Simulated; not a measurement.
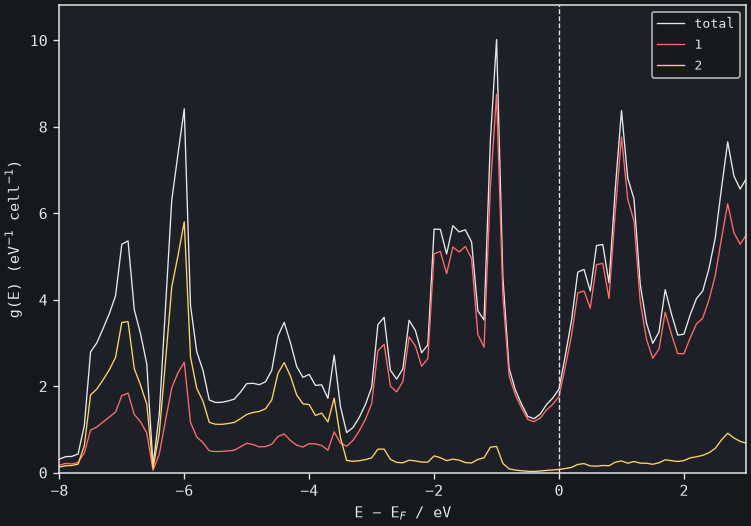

Density of states. Energies are counted from the Fermi level. The partial curves are projected on Löwdin-orthogonalised atomic shells.

Calculation on Hf₂S, space group P6_3/mmc (No. 194), 6 atoms in the cell; a = 3.374 Å, c = 11.717 Å (hexagonal axes).

Level of theory: PBEsol, Hf d U = 3 eV, built-in PAW, no spin polarisation, no spin-orbit coupling, 9×9×3 k mesh in the self-consistent step, 420 eV cutoff, Fermi-Dirac smearing of 0.05 eV.

Question: Assign each number in the legend. The candidates: Hf, S.

Answer: 1 is Hf; 2 is S.

Question: What is the density of states at the Fermi level?

Answer: It is a metal. The density of states is about 2.1 per eV and cell at the Fermi level (mean within 0.1 eV) and changes fast nearby: within 0.3 eV it runs from 1.4 to 4.6 per eV and cell.

The density of states comes from the program's own step for it, whose mesh and broadening can differ from those of the self-consistent step. U without spin polarisation on a metal has little footing. Spin-orbit coupling is left out, which matters for Hf. The PAW data sets were made with another functional. The cell comes from a database of computed structures, and whether it is the stable form of this composition wasn't checked.

The run behind this (6 atoms in its input) took 24 s (wall time) on 2 threads of Arm Neoverse V2, with a peak memory of 0.87 GiB. Launch command: `dft run input.yaml --threads 2 --pin off --max-ram 5632MiB --backend cpu --events-out ev --progress --plain --runs-dir out`. The host was shared with other jobs. The program was a development build.
